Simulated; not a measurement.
## In$_{4}$Ga$_{12}$HN$_{15}$: one change and its effect

System: In$_{4}$Ga$_{12}$HN$_{15}$ (defect cell, 32 atoms in the cell, total charge −1).
Method of run A: DFT PBE, scalar-relativistic, plane waves, PAW, spin-polarised.

The structure derives from a Materials Project entry. Text and figures count atoms from 1; the logs count them from 0 in places.

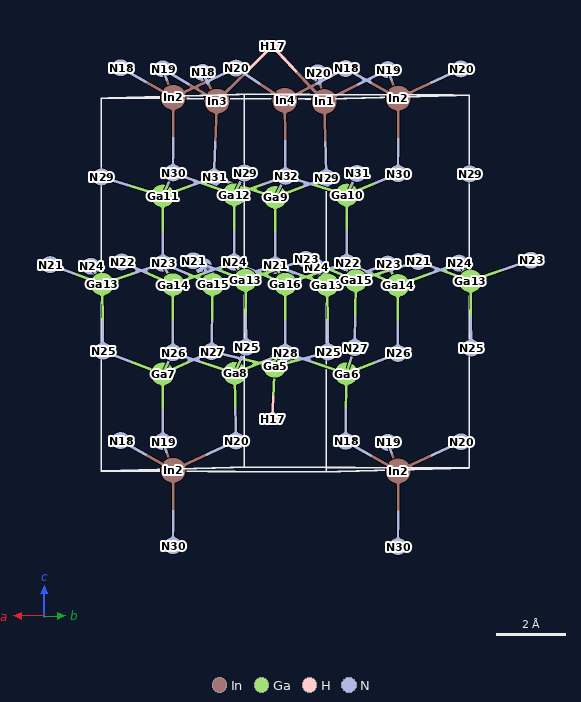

The input geometry (ball-and-stick view of the cell of the calculation, seen at an oblique angle; bonded neighbours outside the cell are drawn too; atoms are numbered from 1 in the order of the input). An atom can appear more than once, as a periodic image.

Input, run A:
```yaml
crystal:
  lattice:
    - [6.611212, 0.0, 0.0]
    - [-3.305606, 5.725478, 0.0]
    - [0.0, 0.0, 10.825164]
  atoms:
    - { symbol: In, position: [0.0212282669, 0.0204022882, 0.9931113245], spin: 0.2 }
    - { symbol: In, position: [0.0044642711, 0.5105033848, 0.9971459666] }
    - { symbol: In, position: [0.4976129391, 0.0203034452, 0.9931604647], spin: 0.2 }
    - { symbol: In, position: [0.4905302332, 0.4826636097, 0.990396085], spin: 0.2 }
    - { symbol: Ga, position: [0.3257776187, 0.1528499621, 0.2803580851], spin: 0.2 }
    - { symbol: Ga, position: [0.3353485786, 0.6678186839, 0.2558393528] }
    - { symbol: Ga, position: [0.8326151969, 0.166658485, 0.2594322074] }
    - { symbol: Ga, position: [0.8310354228, 0.6678319337, 0.2558235092] }
    - { symbol: Ga, position: [0.3354838908, 0.1724594648, 0.7339947209] }
    - { symbol: Ga, position: [0.333917396, 0.6698305239, 0.7350881896] }
    - { symbol: Ga, position: [0.8356284942, 0.1727370033, 0.7367293792] }
    - { symbol: Ga, position: [0.8344292155, 0.6698418915, 0.735076681] }
    - { symbol: Ga, position: [-0.0060489572, -0.0014801708, 0.5017243237] }
    - { symbol: Ga, position: [0.0005050512, 0.5024699794, 0.4949632329] }
    - { symbol: Ga, position: [0.5031388206, -0.0015051954, 0.5017537529] }
    - { symbol: Ga, position: [0.4999126257, 0.5012746021, 0.4975004301] }
    - { symbol: H, position: [0.2880480199, 0.0769577721, 0.1407935994], spin: 0.2 }
    - { symbol: "N", position: [0.344934646, 0.6789279314, 0.0740453213] }
    - { symbol: "N", position: [0.834941836, 0.1714623975, 0.0774864837] }
    - { symbol: "N", position: [0.8324636072, 0.6789886511, 0.074025368] }
    - { symbol: "N", position: [0.3324978917, 0.1664276148, 0.551283149] }
    - { symbol: "N", position: [0.3313100875, 0.6652634377, 0.5532669042] }
    - { symbol: "N", position: [0.8353989812, 0.1722284705, 0.5557321861] }
    - { symbol: "N", position: [0.8325063805, 0.6652836482, 0.5532473005] }
    - { symbol: "N", position: [-0.0124736659, -0.0055139277, 0.3217024134] }
    - { symbol: "N", position: [0.0003787905, 0.5022042101, 0.3122071664] }
    - { symbol: "N", position: [0.5055929663, -0.0055738786, 0.3217633153] }
    - { symbol: "N", position: [0.4965919889, 0.4946019746, 0.3131663262] }
    - { symbol: "N", position: [0.0010426659, 0.0035928053, 0.7887684214] }
    - { symbol: "N", position: [0.0018287522, 0.5051511799, 0.794471195] }
    - { symbol: "N", position: [0.501055517, 0.0036024979, 0.7888061796] }
    - { symbol: "N", position: [0.5030161233, 0.5075087198, 0.7862636111] }
magnetization:
  spin_polarized: true
total_charge: -1
basis:
  ecutwfc: 420
  fft_grid_basis: typed
kpoints:
  mp_grid: { grid: [3, 3, 1] }
hamiltonian:
  xc: pbe
  pseudopotentials: { kind: paw }
scf:
  occupations: { method: gaussian, width: 0.05 }
output:
  forces: true
  stress: false
  eigenvalues: true
  bader: true
  write_density: true
  volumetric_format: npy
  populations: true
```

Command:
```bash
dft run input.yaml --threads 4 --pin off --max-ram 10240MiB --backend cpu --events-out ev --progress --plain --runs-dir out
```

Hardware: 4 threads of Arm Neoverse V1, 24 GiB of memory available, shared host.

Output, shortened to warnings, some set-up lines, iterations and results (run A):
```
WARN: the starting moments were not kept: the SCF closed with an absolute magnetisation of 4.6e-4 μB, where they sum to 1 μB in size (5 sites). That is at most 0.1 of that sum. Measured as dr2_m measures the in/out step, that magnetisation stands 7.8e-9 eV from none, at or under the dr2_threshold of 1.0e-7 eV: it is no larger than a step whose dr2_m would equal this threshold. The system may hold …
Basis set: ecut = 420 eV, 8005 PW (Γ), exchange–correlation on 90×90×150 points (8 copies of the dense FFT grid, shifted against one another)
Symmetry: 1 space group operations
k-points: 5 of 9 (time reversal used)
Initial density: superposition of atomic densities (chi_scale 0.1, normalization cell, long waves kept (reshape's long-wave potential 0.76 eV rms))
[...]
SCF iter   1: F=—  HF=-73568.131014 eV  |F-HF|=—  |Δ(HF+E_count)|=         —  Δρ=4.23e-2 (↑4.04e-2 ↓4.23e-2)  dr2=3.68e1  dr2_m=1.65e-1  M=0.254 μB ∫|m|=0.275 μB  β_m=0.30  …
SCF iter   2: F=—  HF=-73563.073053 eV  |F-HF|=—  |Δ(HF+E_count)|=    5.06e0  Δρ=2.73e-2 (↑2.55e-2 ↓2.73e-2)  dr2=1.79e1  dr2_m=8.28e-2  M=0.257 μB ∫|m|=0.271 μB  β_m=0.30  …
SCF iter   3: F=—  HF=-73559.748451 eV  |F-HF|=—  |Δ(HF+E_count)|=    3.32e0  Δρ=1.32e-2 (↑1.20e-2 ↓1.32e-2)  dr2=3.72e0  dr2_m=4.20e-2  M=0.246 μB ∫|m|=0.252 μB  β_m=0.30  …
SCF iter   4: F=—  HF=-73559.091229 eV  |F-HF|=—  |Δ(HF+E_count)|=   6.57e-1  Δρ=5.10e-3 (↑5.10e-3 ↓4.88e-3)  dr2=2.63e-1  dr2_m=2.18e-2  M=0.207 μB ∫|m|=0.212 μB  β_m=0.30  …
SCF iter   5: F=—  HF=-73559.101197 eV  |F-HF|=—  |Δ(HF+E_count)|=   9.97e-3  Δρ=3.26e-3 (↑3.26e-3 ↓2.64e-3)  dr2=9.51e-2  dr2_m=1.11e-2  M=0.198 μB ∫|m|=0.202 μB  β_m=0.30  …
[... 10 lines ...]
SCF iter  16: F=—  HF=-73559.124754 eV  |F-HF|=—  |Δ(HF+E_count)|=   1.07e-5  Δρ=8.42e-6 (↑8.42e-6 ↓6.59e-6)  dr2=7.26e-7  dr2_m=1.16e-7  M=0.019 μB ∫|m|=0.020 μB  β_m=0.93  …
SCF iter  17: F=—  HF=-73559.124755 eV  |F-HF|=—  |Δ(HF+E_count)|=   1.57e-6  Δρ=4.79e-6 (↑4.79e-6 ↓4.20e-6)  dr2=3.38e-7  dr2_m=2.97e-8  M=0.010 μB ∫|m|=0.010 μB  β_m=0.96  …
SCF iter  18: F=—  HF=-73559.124756 eV  |F-HF|=—  |Δ(HF+E_count)|=   5.13e-7  Δρ=2.81e-6 (↑2.69e-6 ↓2.81e-6)  dr2=1.21e-7  dr2_m=7.18e-10  M=0.001 μB ∫|m|=0.001 μB  β_m=0.82  …
SCF iter  19: F=-73559.124756 eV  HF=-73559.124756 eV  |F-HF|=4.79e-9  |Δ(HF+E_count)|=   2.45e-8  Δρ=7.60e-7 (↑7.60e-7 ↓5.84e-7)  dr2=9.99e-9  dr2_m=2.40e-10  M=0.000 μB …
SCF 1 converged in 19 iterations: F = -73559.124756 eV  dr2 = 9.99e-9
WARN: the starting moments were not kept: the SCF closed with an absolute magnetisation of 4.6e-4 μB, where they sum to 1 μB in size (5 sites). That is at most 0.1 of that sum. Measured as dr2_m measures the in/out step, that magnetisation stands 7.8e-9 eV from none, at or under the dr2_threshold …
SCF converged after 19 iterations
Magnetization: 0.0005 μB (142.5002 up, 142.4998 down)
Absolute magnetization: 0.0005 μB (∫|ρ↑−ρ↓|, with the PAW one-centre terms)
Spin contamination: 0.0000 ħ² per cell (⟨S²⟩ above its minimum at these occupations)
[...]
```

Run B used a changed input.

The two runs side by side:

```tsv
quantity	run A	run B
outcome	converged	converged
free energy per atom (eV)	−2298.7226	−2299.0650
gap on the mesh (eV)	0.00	0.67
net moment of the cell (μB)	0.00	0.00
absolute moment of the cell (μB)	0.00	0.00
largest force (eV/Å)	0.567	0.005
SCF iterations	19	15
irreducible k-points	5	5
plane waves at Γ	8005	8005
wall time (shared host)	2.6 min	2.5 min
```

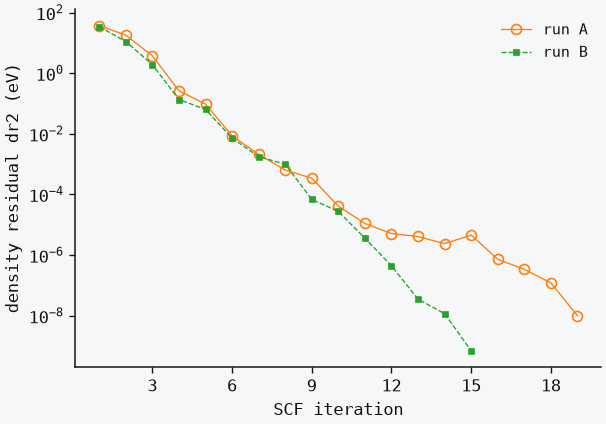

Convergence of the two runs: density residual dr2 against the SCF iteration. Run A takes 19 iterations in all, and run B takes 15.

What was changed in the input?

The change (lines with − go, lines with + come):
```diff
-total_charge: -1
```

The total energies belong to different systems, so their difference says nothing on which is more stable or more accurate. A gap of 0.67 eV opens on the mesh, where run A has none. The largest force goes from 0.567 to 0.005 eV/Å. A charged cell is computed with a uniform neutralising background, so its energy and pressure depend on the cell and aren't those of a real crystal. The SCF takes 15 iterations against 19.

Output, shortened to warnings, some set-up lines, iterations and results (run B):
```
WARN: the starting moments were not kept: the SCF closed with an absolute magnetisation of 1.8e-5 μB, where they sum to 1 μB in size (5 sites). That is at most 0.1 of that sum. Measured as dr2_m measures the in/out step, that magnetisation stands 1.7e-11 eV from none, at or under the dr2_threshold of 1.0e-7 eV: it is no larger than a step whose dr2_m would equal this threshold. The system may …
Basis set: ecut = 420 eV, 8005 PW (Γ), exchange–correlation on 90×90×150 points (8 copies of the dense FFT grid, shifted against one another)
Symmetry: 1 space group operations
k-points: 5 of 9 (time reversal used)
Initial density: superposition of atomic densities (chi_scale 0.1, normalization cell, long waves kept (reshape's long-wave potential 0.76 eV rms))
[...]
SCF iter   1: F=—  HF=-73579.076722 eV  |F-HF|=—  |Δ(HF+E_count)|=         —  Δρ=4.59e-2 (↑4.31e-2 ↓4.59e-2)  dr2=3.41e1  dr2_m=1.70e-1  M=0.000 μB ∫|m|=0.094 μB  β_m=0.30  …
SCF iter   2: F=—  HF=-73572.716072 eV  |F-HF|=—  |Δ(HF+E_count)|=    6.36e0  Δρ=2.73e-2 (↑2.50e-2 ↓2.73e-2)  dr2=1.10e1  dr2_m=8.48e-2  M=0.000 μB ∫|m|=0.072 μB  β_m=0.30  …
SCF iter   3: F=—  HF=-73570.344962 eV  |F-HF|=—  |Δ(HF+E_count)|=    2.37e0  Δρ=1.37e-2 (↑1.24e-2 ↓1.37e-2)  dr2=1.91e0  dr2_m=4.26e-2  M=0.000 μB ∫|m|=0.055 μB  β_m=0.30  …
SCF iter   4: F=—  HF=-73570.031035 eV  |F-HF|=—  |Δ(HF+E_count)|=   3.14e-1  Δρ=4.31e-3 (↑4.31e-3 ↓3.67e-3)  dr2=1.35e-1  dr2_m=2.16e-2  M=0.000 μB ∫|m|=0.041 μB  β_m=0.30  …
SCF iter   5: F=—  HF=-73570.050781 eV  |F-HF|=—  |Δ(HF+E_count)|=   1.97e-2  Δρ=3.01e-3 (↑3.01e-3 ↓2.33e-3)  dr2=6.37e-2  dr2_m=1.09e-2  M=0.000 μB ∫|m|=0.032 μB  β_m=0.30  …
[... 6 lines ...]
SCF iter  12: F=—  HF=-73570.080720 eV  |F-HF|=—  |Δ(HF+E_count)|=   2.63e-6  Δρ=6.57e-6 (↑6.57e-6 ↓5.43e-6)  dr2=4.42e-7  dr2_m=2.51e-8  M=0.000 μB ∫|m|=0.000 μB  β_m=0.72  …
SCF iter  13: F=—  HF=-73570.080720 eV  |F-HF|=—  |Δ(HF+E_count)|=   4.47e-9  Δρ=2.26e-6 (↑1.90e-6 ↓2.26e-6)  dr2=3.52e-8  dr2_m=9.89e-9  M=0.000 μB ∫|m|=0.000 μB  β_m=0.81  …
SCF iter  14: F=—  HF=-73570.080720 eV  |F-HF|=—  |Δ(HF+E_count)|=   2.42e-8  Δρ=8.93e-7 (↑8.82e-7 ↓8.93e-7)  dr2=1.16e-8  dr2_m=6.22e-10  M=0.000 μB ∫|m|=0.000 μB  β_m=0.72  …
SCF iter  15: F=-73570.080720 eV  HF=-73570.080720 eV  |F-HF|=1.89e-10  |Δ(HF+E_count)|=  7.57e-10  Δρ=2.33e-7 (↑2.33e-7 ↓2.29e-7)  dr2=6.97e-10  dr2_m=8.70e-11  M=0.000 μB …
SCF 1 converged in 15 iterations: F = -73570.080720 eV  dr2 = 6.97e-10
WARN: the starting moments were not kept: the SCF closed with an absolute magnetisation of 1.8e-5 μB, where they sum to 1 μB in size (5 sites). That is at most 0.1 of that sum. Measured as dr2_m measures the in/out step, that magnetisation stands 1.7e-11 eV from none, at or under the dr2_threshold …
SCF converged after 15 iterations
Magnetization: 0.0000 μB (142.0000 up, 142.0000 down)
Absolute magnetization: 0.0000 μB (∫|ρ↑−ρ↓|, with the PAW one-centre terms)
Spin contamination: 0.0000 ħ² per cell (⟨S²⟩ above its minimum at these occupations)
[...]
```

For both runs: Warnings: starting moments were lost or changed. For run A: The cell is charged and computed with a neutralising background, so its energy and pressure depend on the cell and aren't those of a real crystal. The k-point mesh may be coarse for a cell of this size, so the results may not be converged.
